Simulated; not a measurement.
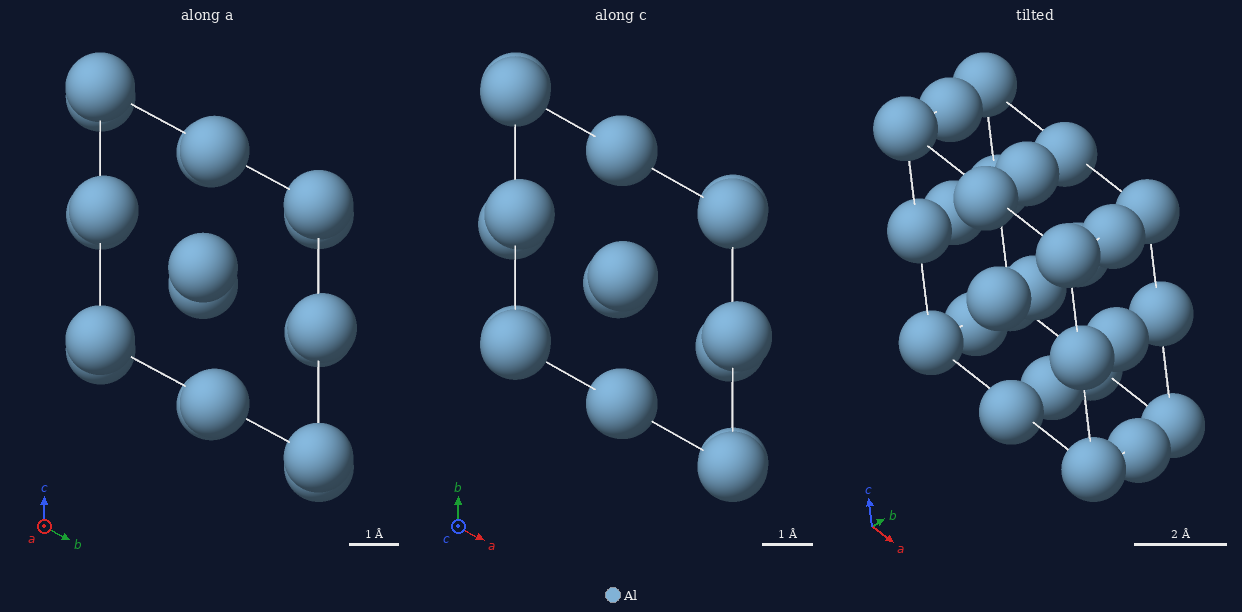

Drawn in the spheres-only manner and seen along the a axis, along the c axis and slightly off an axis. The parallelepiped is the unit cell.

What structure is drawn here?

- The element is aluminium.
- The space group is P1: only translations remain.
- It is a distorted form of a body-centred cubic structure, space group Im-3m (No. 229) within 0.45 Å: body-centred cubic (W type).
- The cell holds eight atoms.

The structure comes from a structure listed in the Materials Project. The cell was then strained or its atoms displaced on purpose. A calculation with the program used it as input.

At this level of theory the cell isn't at rest (compressed, at 10 GPa and force components up to 1.2 eV/Å), so its distances can differ from those at equilibrium, the more so the softer the solid.

Cost: the PBEsol single point behind this (8 atoms in its input) needed 3 min on 2 threads of Arm Neoverse V2, with a peak memory of 2.8 GiB. The host was shared, so the time is rough. The program was a development build.
